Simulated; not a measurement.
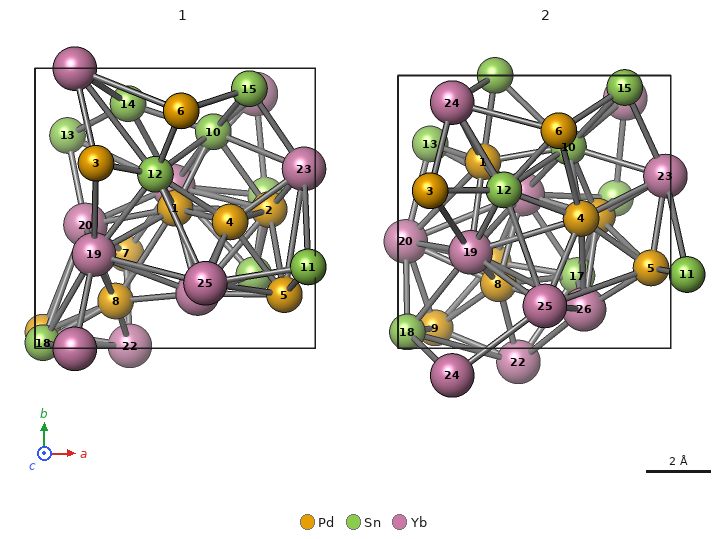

Two geometries of an amorphous cell of composition YbSnPd (coarse preliminary run), drawn at one scale. One is the start of a relaxation, the other its converged end. The picture is a ball-and-stick view of the cell of the calculation (origin shifted), seen along the c axis.

Level of theory: DFT PBE, scalar-relativistic, plane waves, PAW. Settings: plane-wave cutoff 420 eV; k-point mesh 1 × 1 × 1; occupations gaussian; smearing width 0.05 eV; no spin polarisation; cell relaxed at fixed shape; force threshold 0.05 eV/Å; at most 45 steps.

Q: Which geometry has the lower energy?

A: Structure 2 is the relaxed one. A Pd atom moves most relative to the cell: 2.29 Å roughly along [−1 1 0]. Largest moves by element: Pd 2.29 Å, Yb 1.42 Å, Sn 1.28 Å. The volume changes by −7.7 %, with a = b = c 8.881 → 8.648 Å (−2.6 %). Among the contacts that change: Pd–Yb 2.849 → 5.671 Å, Pd–Yb 6.277 → 3.712 Å, Sn–Yb 5.519 → 3.284 Å, Pd–Yb 5.232 → 3.083 Å. New near contacts form, among them: Pd–Pd (4.01 → 2.73 Å), Pd–Sn (3.48 → 2.75 Å), Pd–Sn (3.64 → 2.78 Å), Pd–Sn (3.70 → 2.73 Å). Near contacts open, among them: Pd–Pd (2.79 → 4.02 Å), Pd–Yb (2.85 → 5.67 Å), Pd–Yb (3.20 → 4.57 Å), Yb–Yb (3.34 → 4.53 Å). Among the angles between lasting bonds that change: Pd–Sn–Yb 81.6° → 142.6°, Sn–Pd–Yb 167.1° → 112.3°, Yb–Pd–Yb 111.5° → 161.6°. After 27 accepted moves (28 points after the start) the energy has fallen by 279 meV per atom. Largest force component: 3 eV/Å at the start, 0.048 eV/Å at the end. The pressure goes from 0.44 to −0.01 GPa. At 1 point the geometry stayed and the basis and grid were re-selected for the new cell (energy shift of 0.6 meV per atom at most each time). The run may lie on a higher electronic state than the lowest, so the end point isn't shown to be the ground-state structure.

Limits of the set-up: 4f states are treated without a Hubbard U.

Run time: the PBE cell relaxation behind this (27 atoms in its input) took 3.2 min of wall time on 8 threads of Arm Neoverse V1, with a peak memory of 1.1 GiB. Command: `dft run input.yaml --threads 8 --pin off --max-ram 14336MiB --backend cpu --events-out ev --progress --plain --runs-dir out`. The host was shared with other jobs. The program was a development build.
